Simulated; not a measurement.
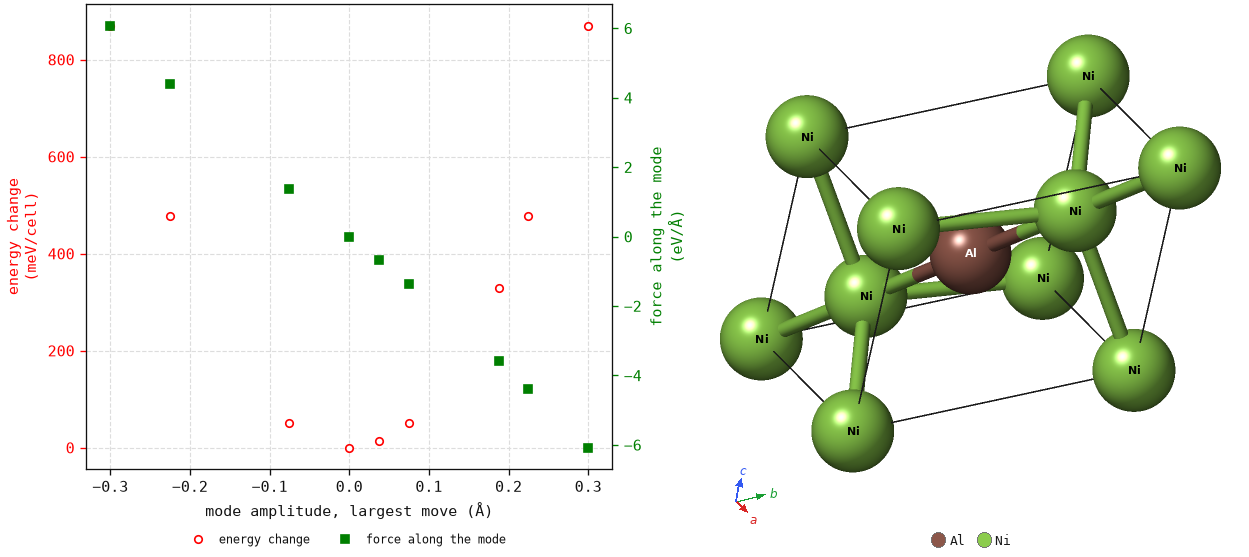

The plot gives the computed energy change and force along the mode against mode amplitude for AlNi₃, space group Fm-3m (No. 225). The cell is drawn beside the plot.

Structure:
```
CELL_PARAMETERS angstrom
0.00000 2.79841 2.79841
2.79841 0.00000 2.79841
2.79841 2.79841 0.00000
ATOMIC_POSITIONS crystal
Al 0.50000 0.50000 0.50000
Ni 0.25000 0.25000 0.25000
Ni 0.00000 0.00000 0.00000
Ni 0.75000 0.75000 0.75000
```

Displacement pattern for amplitude 1 (x, y, z for each atom, in the order of the cell):
| atom | x | y | z |
| --- | --- | --- | --- |
| Al1 | −0.46 | 0.00 | 0.00 |
| Ni2 | −0.40 | 0.00 | 0.00 |
| Ni3 | 1.00 | 0.00 | 0.00 |
| Ni4 | −0.40 | 0.00 | 0.00 |

Method: a normal mode of the cell frozen into a crystal at growing amplitude, by plane-wave density functional theory with PAW datasets, free energies less that of the undisturbed cell; scalar-relativistic. Level: PBEsol, no spin polarisation.

wave cutoff 420 eV; k mesh 14×14×14; occupations Gaussian; smearing width 0.15 eV; k shift (0, 0, 0) (mesh steps); start relaxed.

The points at mode amplitude −0.225, −0.075, 0.15 and 0.3 follow from computed ones by symmetry.

The points at mode amplitude −0.1500 Å, 0.1125 Å, 0.1500 Å and 0.2625 Å are left out of the plot. What values does the calculation give there?

```
mode amplitude, largest move (Å)  energy change (meV/cell)  force along the mode (eV/Å)
                         -0.1500                     208.1                          2.8
                          0.1125                     116.0                         -2.1
                          0.1500                     208.1                         -2.8
                          0.2625                     658.4                         -5.2
```

Caveats: no spin polarisation, a magnetic state may lie lower.

Run times: 9 of the runs behind this (PBEsol single point; inputs of 4 atoms) took 5 to 19 s of wall time each (median 16 s), on 1 to 2 threads of Intel Xeon 6975P-C (Granite Rapids) or Intel Xeon Platinum 8488C (Sapphire Rapids). Launch command of the longest: `dft run input.yaml --threads 2 --pin off --max-ram 5120MiB --backend cpu --events-out ev --progress --plain --runs-dir out`. The hosts were shared with other jobs. The program was a development build.
